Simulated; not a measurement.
## Electronic structure of NaHO in real space

Input

```
crystal:
  lattice:
    - [1.6965110331, -5.4155782812, 0.0]
    - [1.6965110331, 5.4155782812, 0.0]
    - [0.0, 0.0, 3.3740008597]
  atoms:
    - { symbol: Na, position: [0.3416658534, 0.6583341466, 0.25] }
    - { symbol: Na, position: [0.6583341466, 0.3416658534, 0.75] }
    - { symbol: H, position: [0.0392726203, 0.9607273797, 0.25] }
    - { symbol: H, position: [0.9607273797, 0.0392726203, 0.75] }
    - { symbol: O, position: [0.8711538384, 0.1288461616, 0.75] }
    - { symbol: O, position: [0.1288461616, 0.8711538384, 0.25] }
basis:
  ecutwfc: 420
kpoints:
  mp_grid: { grid: [8, 8, 8] }
hamiltonian:
  xc: pbesol
scf:
  occupations: { method: gaussian, width: 0.02 }
output:
  forces: true
  stress: true
  eigenvalues: true
  write_density: true
  write_potential: true
  elf: true
  volumetric_format: npy
relax:
  adjacent_minimum: "off"
  f_tol: 0.005
  max_steps: 50
  cell: { stress_tol: 0.05 }
```

Run with:

```sh
dft run input.yaml --threads 2 --pin off --max-ram 5120MiB --backend cpu --events-out ev --progress --plain --runs-dir out
```

Below, planes, directions and counts refer to the conventional cell (a = 3.40 Å, b = 10.89 Å, c = 3.37 Å, α = 90.00°, β = 90.00°, γ = 90.00°).

The fields are those of the relaxed geometry.

Space group Cmcm; a cell that goes back to a database of computed crystals (as listed there, or changed since), not necessarily the ambient phase.

Level of theory: DFT PBEsol, scalar-relativistic, plane waves, PAW.

In a PAW calculation such maps are meaningful between the atoms, not at the nuclei.

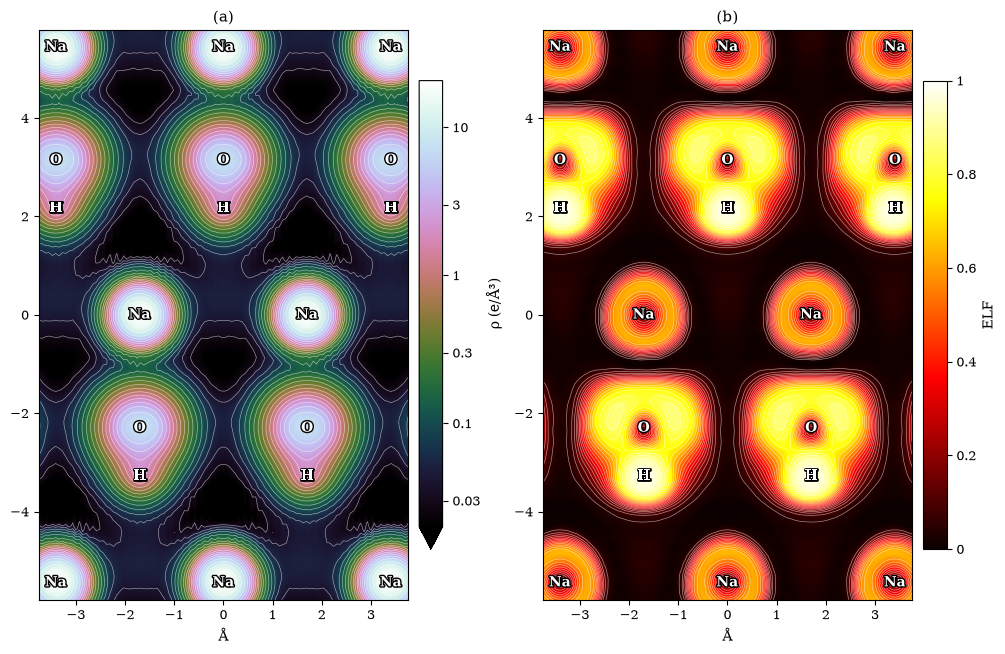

Figure 1. (a) valence pseudo-density; (b) electron localisation function on the (001) plane of the conventional cell.

Question: What does the map show?

Answer: The plane passes through Na, H and O nuclei.
O–H (0.97 Å): ρ is about 3.6 e/Å³ halfway; the ELF climbs to about 0.95 towards the hydrogen, as it does in any bond to H: an ordinary covalent bond to hydrogen.
Na–O (2.30 Å): the density is about 0.15 e/Å³ at the midpoint; the ELF peaks at about 0.80 in the valence shell of O, 0.6 Å from its nucleus, and is about 0.10 at the midpoint; a largely ionic contact.
Between the atoms the lowest density in this plane is 0.01 e/Å³.
The features right at Na lie inside the PAW spheres, where the map follows smoothed inner orbitals and isn't to be read closely.

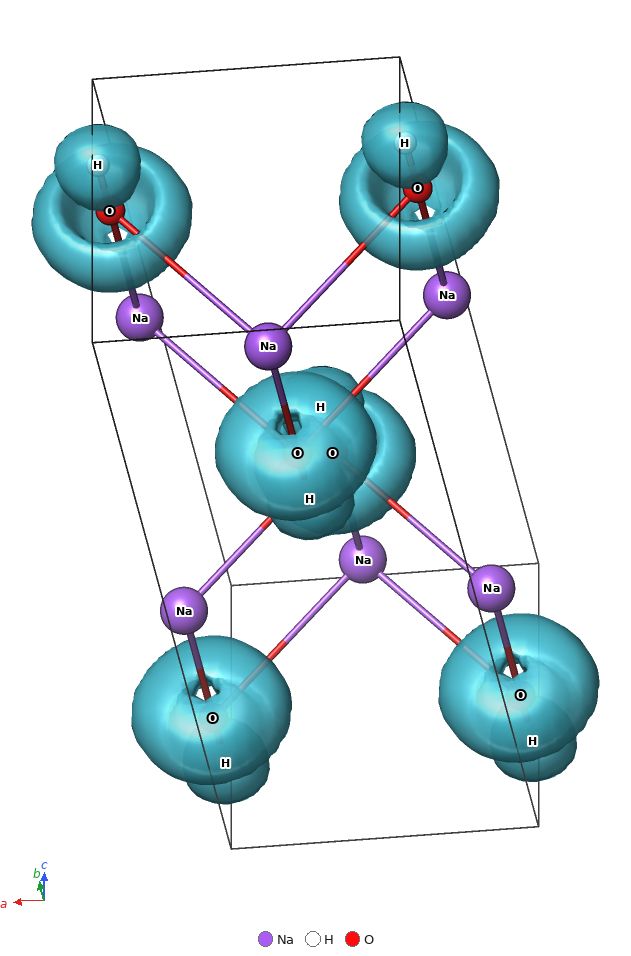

Figure 2. Isosurface of the electron localisation function at 0.8 (cyan), seen at an oblique angle. Core shells and regions of very low density are left out. Sticks mark near contacts.

Question: Describe the localisation domains.

Answer: The surface consists of four regions around hydrogen nuclei and four regions wrapped around O (the valence shell of each), counted in one cell of 12 atoms. Regions shared between cells count once.

Question: Does the calculation give a band gap?

Answer: It is gapped, with a Kohn–Sham gap of 3.0 eV at the computed k-points (the band edges may lie off the mesh, which would make the gap smaller).

The PBEsol cell relaxation behind this (6 atoms in its input) took 27 s (wall time) on 2 threads of Arm Neoverse V1, with a peak memory of 0.39 GiB. The host was shared with other jobs. The program was a development build.
